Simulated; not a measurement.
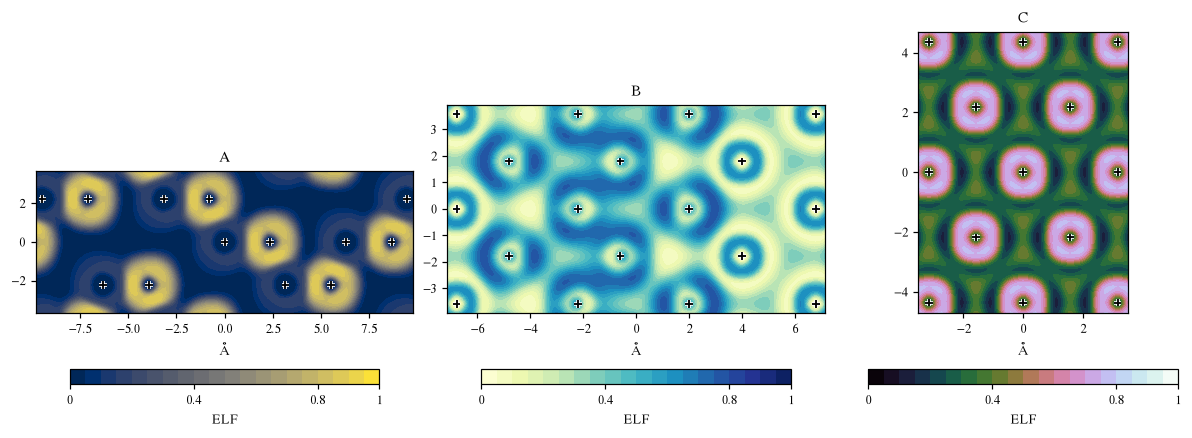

The ELF of 3 systems, each on a plane through atoms (crosses mark nuclei in the plane).

The calculation used an electronic-structure code, DFT PBE, scalar-relativistic, plane waves, PAW.

System 1: Mo, the (011̄) plane of the conventional cell. Space group I4/mmm; changed on purpose from its base cell (strain +0.000 along x and y, -0.050 along z, atoms carried along); computed pressure about 15 GPa in this cell; computed without spin polarisation.

```
CELL_PARAMETERS angstrom
3.16044 0.00000 0.00000
0.00000 3.16044 0.00000
0.00000 0.00000 3.00242
ATOMIC_POSITIONS crystal
Mo 0.00000 0.00000 0.00000
Mo 0.50000 0.50000 0.50000
```

System 2: TiSi2, the (100) plane of the conventional cell. Space group Cmcm; a cell that goes back to a database of computed crystals (as listed there, or changed since), not necessarily the ambient phase; computed without spin polarisation.

System 3: ZnS, the (110) plane of the conventional cell. Space group P6₃mc; a cell that goes back to a database of computed crystals (as listed there, or changed since), not necessarily the ambient phase.

> Match each panel to its system.

Panel A is system 3, ZnS: the plane holds Zn and S. Zn–S (2.36 Å): the ELF peaks at about 0.90 in the valence shell of S, 0.8 Å from its nucleus, and is about 0.55 at the midpoint. Panel B is system 2, TiSi2: the plane holds Ti and Si. Si–Si (2.40 Å): the ELF peaks at about 0.70 between the atoms. Panel C is system 1, Mo: the plane holds Mo. Mo–Mo (2.69 Å): the ELF is about 0.30 at the midpoint; no shared electron pair shows on this line.

Wall-clock times: PBE single point, 8.5 s on 2 threads; PBE cell relaxation (2 runs, 6 to 12 atoms), 86 s to 2.4 min each on 1 to 4 threads. They ran on Arm Neoverse V1 or Intel Xeon Platinum 8259CL (Skylake/Cascade Lake). Launch command of the longest: `dft run input.yaml --threads 1 --pin off --max-ram 2560MiB --backend cpu --events-out ev --progress --plain --runs-dir out`. Each time covers all that its run computed. The hosts were shared with other jobs. The program was a development build.
